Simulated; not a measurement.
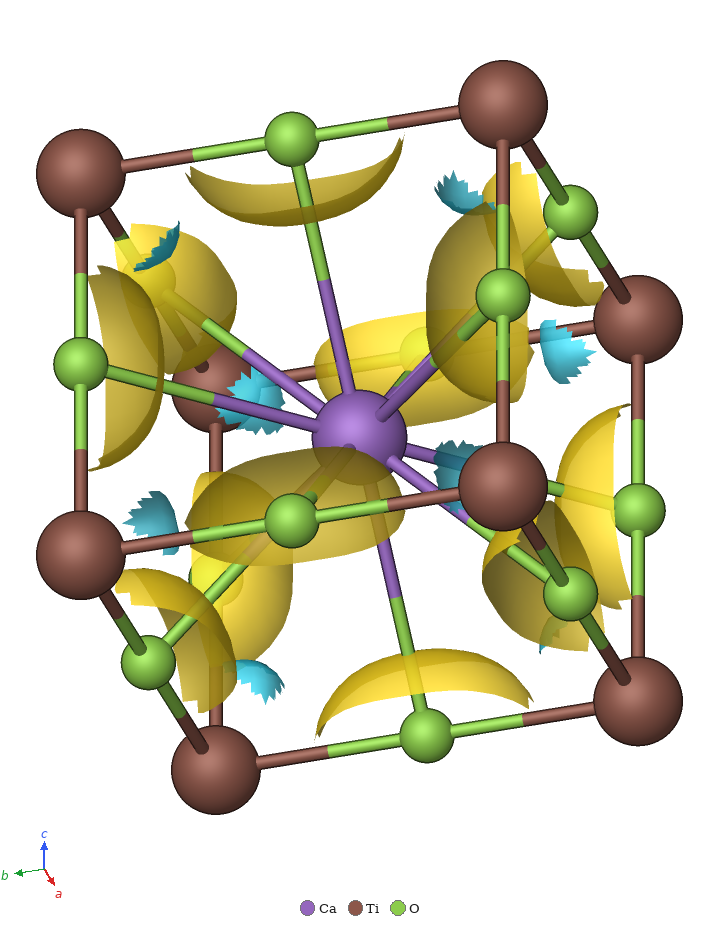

*CaTiO3. Density of the crystal less the sum of free-atom densities: yellow surfaces at +0.08 and cyan ones at −0.08 e/Å³, in the conventional cell seen at an oblique angle (the regions close to the nuclei are left out). Cores are masked to 1.0 Å (Ca), 1.0 Å (Ti) and 0.6 Å (O).*

Space group Pm-3m. The cell comes from a database of computed structures, not from a measurement.

The calculation used DFT PBE, scalar-relativistic, plane waves, PAW.

Core electrons are frozen (PAW), so the fields are smoothed inside the atomic spheres.

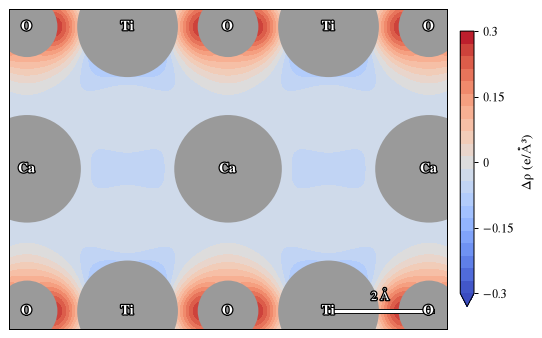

Second picture: a map on the (11̄0) plane of the conventional cell, with grey discs over the atomic cores.

**Describe the bonding charge.**

O–Ti (1.94 Å): Δρ is +0.1 e/Å³ at the midpoint (inside or at the edge of a masked core, so read it with care).
Ca–O (2.75 Å): Δρ is −0.02 e/Å³ at the midpoint, so little or no bond charge builds up halfway.
Ca–Ti (3.37 Å): Δρ is −0.04 e/Å³ at the midpoint.
Over the whole cell, outside the masked cores, the largest gain, 0.23 e/Å³, lies 0.7 Å from an oxygen nucleus and 1.2 Å from a titanium one, and the largest loss lies at the edge of the masked core of Ti.
In all about 0.27 e an atom is rearranged against the free atoms.
Bader charges: Ca +1.61, Ti +2.25 and O −1.29 e.

**Metal or insulator at this level?**

It is gapped, with a Kohn–Sham gap of 1.9 eV on the k-point mesh.

Cost: the run behind this (5 atoms in its input) took 35 s (wall time) on one thread of Arm Neoverse V1, with a peak memory of 0.34 GiB. Command: `dft run input.yaml --threads 1 --pin off --max-ram 3072MiB --backend cpu --events-out ev --progress --plain --runs-dir out`. The host was shared, so the time is rough. The program was a development build.
